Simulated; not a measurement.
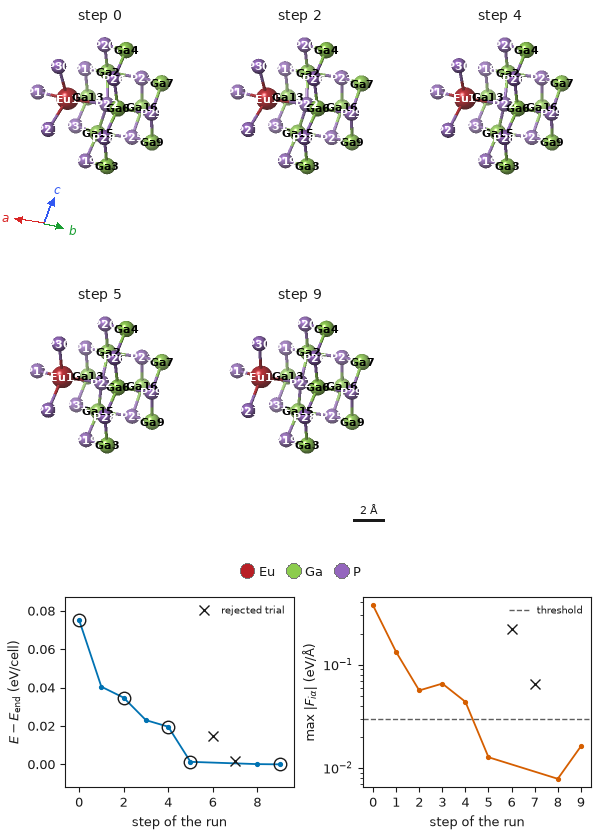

Frames of a relaxation of a defect cell of composition EuGa$_{15}$P$_{16}$ (cell charge −1), marked on the history of the run. A ball-and-stick model of the atoms within 5.0 Å of the atom that moves most (axes of the cell of the calculation (origin shifted)), seen from a free direction.

The calculation used an electronic-structure code, DFT PBE+U, scalar-relativistic, plane waves, PAW. (plane-wave cutoff 420 eV; k-point mesh 2 × 2 × 2; occupations gaussian; smearing width 0.02 eV; mesh shifted by (0.5, 0.5, 0.5); U Eu 6.0 eV; collinear spin; atoms relaxed in a fixed cell; force threshold 0.03 eV/Å; at most 40 steps)

Question: Describe the path.

Answer: The atom that moves furthest is P22 (0.45 Å along +a). Largest moves by element: P 0.45 Å, Eu 0.43 Å, Ga 0.10 Å. The lattice vectors keep their values. Some distances before and after: Ga15–P22 2.367 → 2.325 Å, Eu1–P17 2.774 → 2.736 Å, Ga15–P19 2.372 → 2.394 Å, Eu1–P22 2.752 → 2.735 Å. Among the angles between lasting bonds that change: P22–Ga15–P25 89.0° → 102.7°, Eu1–P22–Ga2 91.1° → 102.8°, P17–Eu1–P21 98.6° → 109.7°. The energy falls by 75.3 meV per cell of the calculation in 7 accepted moves (9 points after the start). Largest force component: 0.37 eV/Å at the start, 0.016 eV/Å at the end. The line search rejected the trial steps at points 6, 7 of the run, counted from 0. The forces were under the threshold at step 5 (counted from 0), but the run went on from there. From step 0 to 2: Ga atoms move most (0.04 Å), energy −40.6 meV per cell of the calculation. From step 2 to 4: P22 moves most (0.16 Å), energy −15.1 meV per cell of the calculation. From step 4 to 5: P22 moves most (0.20 Å), energy −18.3 meV per cell of the calculation. From step 5 to 9: Eu1 moves most (0.07 Å), energy −1.3 meV per cell of the calculation.

Limits of the set-up: the cell is charged, on a uniform background, and energies carry no finite-size correction.

The PBE+U relaxation behind this (32 atoms in its input) took 5.5 min (wall time) on 8 threads of Intel Xeon at 2.5 GHz (Skylake/Cascade Lake), with a peak memory of 3.6 GiB. Command: `dft run input.yaml --threads 8 --pin off --max-ram 16384MiB --backend cpu --events-out ev --progress --plain --runs-dir out`. The host was shared, and the program was a development build.
